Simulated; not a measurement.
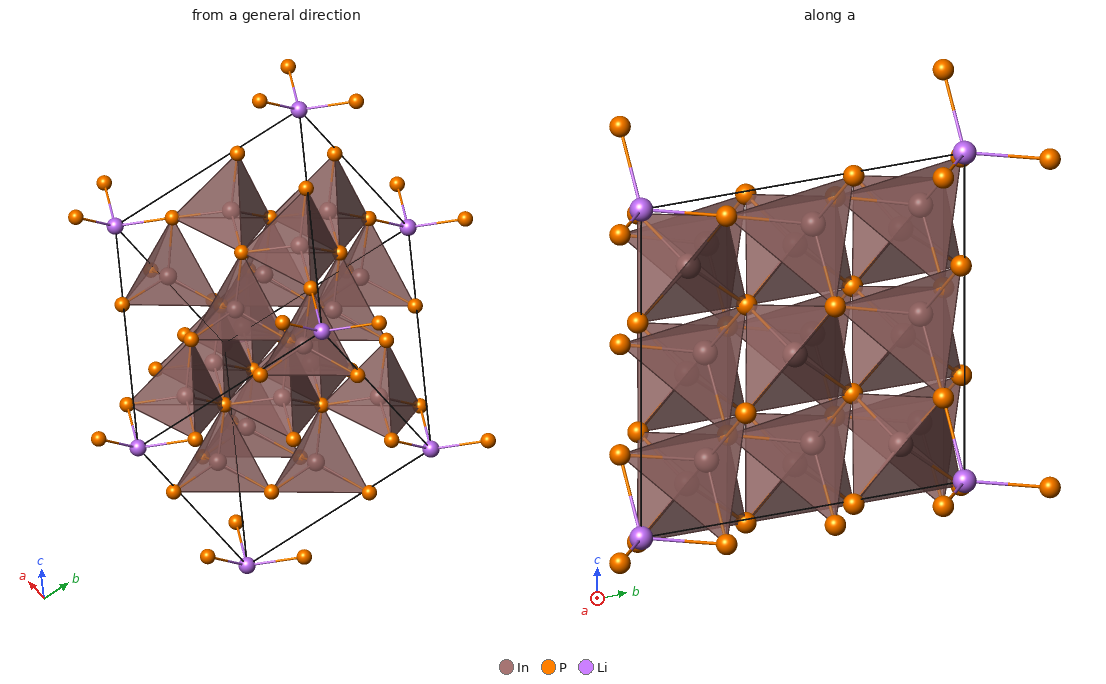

We look at a polyhedral model of the crystal from a general direction and along the a axis. The simulation cell is outlined; an atom on or near a face, edge or corner is repeated at each equivalent position. A few atoms beyond the faces are included.

Unit-cell dimensions: a = 10.038 Å, b = 10.038 Å, c = 10.038 Å, α = 77.89°, β = 77.89°, γ = 77.89°.

The composition is LiIn$_{18}$P$_{18}$.

> Give the coordination environment of In.

Each In has four P in a tetrahedral arrangement at about 2.5 to 2.6 Å.

> Give the coordination environment of Li.

Each Li has three P in a trigonal pyramidal arrangement at about 2.6 Å.

> Describe the connectivity.

The bonds build a three-dimensional framework.

> How do the coordination polyhedra connect to each other, and what are they?

The polyhedra are InP4 tetrahedra; they share corners.

The structure comes from a structure listed in the Materials Project, repeated into a supercell with a point defect put in. The atoms were relaxed in a fixed cell with DFT PBE, scalar-relativistic, plane waves, PAW.

The PBE relaxation behind this (37 atoms in its input) took 9.1 min on 4 threads of Arm Neoverse V1, with a peak memory of 3.9 GiB. Launch command: `dft run input.yaml --threads 4 --pin off --max-ram 10240MiB --backend cpu --events-out ev --progress --plain --runs-dir out`. The host was shared, so the time is rough. The program was a development build.
